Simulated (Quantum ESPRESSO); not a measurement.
**Energy of MgO along an even scaling of the cell**

System: MgO (2 atoms in the cell).
Method: Kohn-Sham DFT of a periodic cell, r2SCAN, SG15 PBE 1.2, no spin polarisation (Quantum ESPRESSO 7.5).

The 7 runs differ only in the geometry, by an even scaling of the cell at fixed fractional positions. The structure derives from a Materials Project entry.

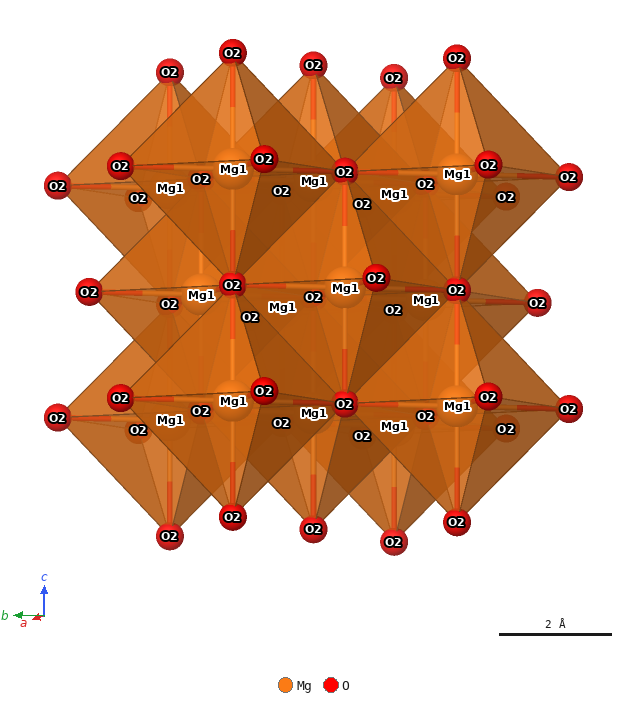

Figure 1. The structure of run 4 (polyhedral view of the cell 4 times as large as that of the calculation, set on its symmetry axes, seen at an oblique angle; polyhedra are completed across the faces of the cell; atoms are numbered from 1 in the order of the input). An atom can appear more than once, as a periodic image.

## Input of run 4
```
&CONTROL
  calculation = 'scf'
  prefix = 'pwscf'
  outdir = './tmp'
  pseudo_dir = './pseudo'
  tstress = .true.
  disk_io = 'nowf'
/
&SYSTEM
  ibrav = 0
  nat = 2
  ntyp = 2
  ecutwfc = 88
  nbnd = 14
  input_dft = 'r2scan'
  occupations = 'smearing'
  smearing = 'fd'
  degauss = 0.00367493
  nosym = .true.
  nr1 = 36
  nr2 = 36
  nr3 = 36
/
&ELECTRONS
  conv_thr = 1d-08
  electron_maxstep = 120
  mixing_beta = 0.5
/
ATOMIC_SPECIES
Mg    24.3050 Mg_ONCV_PBE-1.2.upf
O     15.9990 O_ONCV_PBE-1.2.upf
CELL_PARAMETERS angstrom
   0.0000000000    2.0970013927    2.0970013927
   2.0970013927    0.0000000000    2.0970013927
   2.0970013927    2.0970013927    0.0000000000
ATOMIC_POSITIONS crystal
Mg     0.0000000000    0.0000000000    0.0000000000
O      0.5000000000    0.5000000000    0.5000000000
K_POINTS automatic
8 8 8 0 0 0
```

Command:
```bash
OMP_NUM_THREADS=1 mpirun -n 4 pw.x -nk 4 -in pw.in > pw.out
```

Run 6 differs from it as follows:
```diff
-   0.0000000000    2.0970013927    2.0970013927
-   2.0970013927    0.0000000000    2.0970013927
-   2.0970013927    2.0970013927    0.0000000000
+   0.0000000000    2.1245966808    2.1245966808
+   2.1245966808    0.0000000000    2.1245966808
+   2.1245966808    2.1245966808    0.0000000000
```

## Results, with one run withheld

```tsv
run	volume per atom (Å³)	free energy per atom, from the lowest run given (meV)	pressure (GPa)	gap on the mesh (eV)
1	8.668	30.73	14.79	6.32
2	8.853	16.07	10.26	6.09
3	9.037	6.37	6.17	5.87
4	9.221	1.17	2.46	5.66
5	9.406	0.00	−0.88	5.46
6	9.590	?	?	?
7	9.775	8.34	−6.63	5.09
```

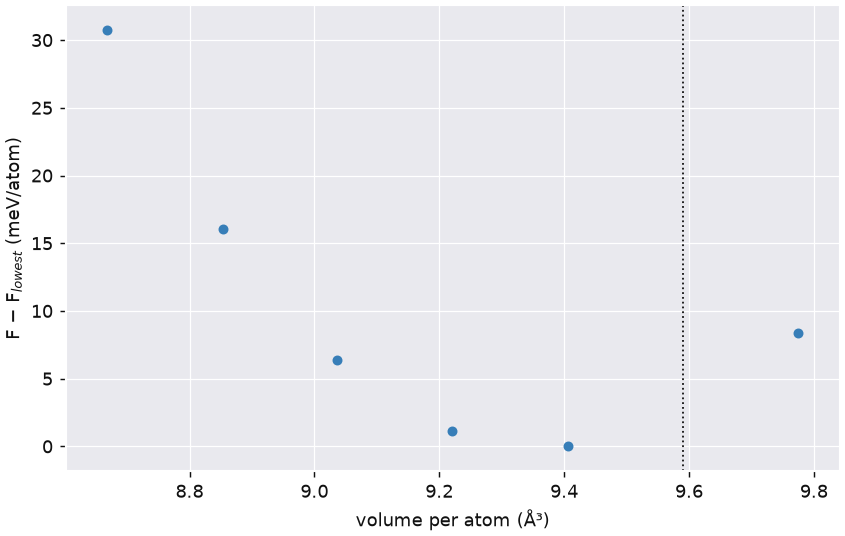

Figure 2. Free energy per atom of the runs given; the dotted line marks run 6.

Fit the runs given and predict run 6.

A cubic polynomial in V^(−2/3) (the Birch–Murnaghan form), fitted to the 6 runs given, misses them by at most 0.02 meV per atom. With x = V^(−2/3) − 0.22862 Å⁻², it reads F = 2.7329 + 1553.2 x + 2.1454e+05 x² − 3802.9 x³ (meV per atom). At run 6 it gives 2.49 meV per atom, and the run itself gives 2.51. The slope of the fit gives a pressure −dF/dV of −3.66 GPa there, and the run prints −3.90 GPa. The two needn't agree exactly: the fit is approximate, and the printed stress is taken on a finite basis. The fit has its minimum at 9.370 Å³ per atom, where V d²F/dV² gives 165 GPa: the bulk modulus at this level, since symmetry fixes the shape and the positions. The gap on the mesh goes, without turning, from 6.32 eV in run 1 to 5.09 eV in run 7; run 6 has 5.27 eV. These are gaps of this functional on this mesh, which can miss the band edges; they aren't the measured gap.

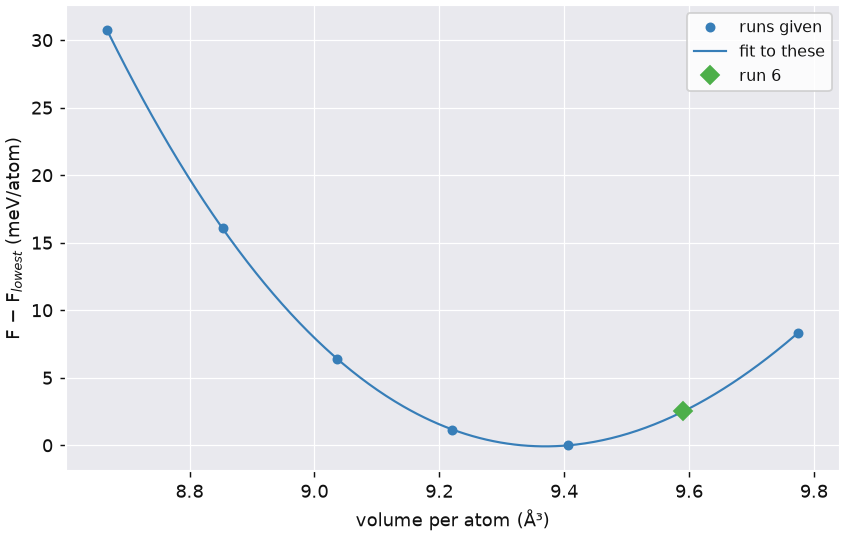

Figure 3. The fit and the withheld run.

## Some lines of the output (run 6)
```
[...]
     number of k points=   260  Fermi-Dirac smearing, width (Ry)=  0.0037
     total energy              =    -140.86188263 Ry
     total energy              =    -140.97718588 Ry
     total energy              =    -140.98556884 Ry
     total energy              =    -140.98962340 Ry
     total energy              =    -140.98967283 Ry
     total energy              =    -140.98967855 Ry
     total energy              =    -140.98967869 Ry
     total energy              =    -140.98967872 Ry
     the Fermi energy is     9.7957 ev
!    total energy              =    -140.98967872 Ry
     The total energy is F=E-TS. E is the sum of the following terms:
     Computing stress (Cartesian axis) and pressure
          total   stress  (Ry/bohr**3)                   (kbar)     P=      -39.01
```

Notes: Further notes kept with the run: potentials made for another functional. Points of doubt noted for this run: potentials made for another functional.

Time and hardware: 7 timed runs behind this (r2SCAN single point; inputs of 2 atoms) took 41 to 71 s of wall time each (median 54 s), on 4 MPI ranks of Intel Xeon 6975P-C (Granite Rapids). The hosts were shared with other jobs, which can slow a run.
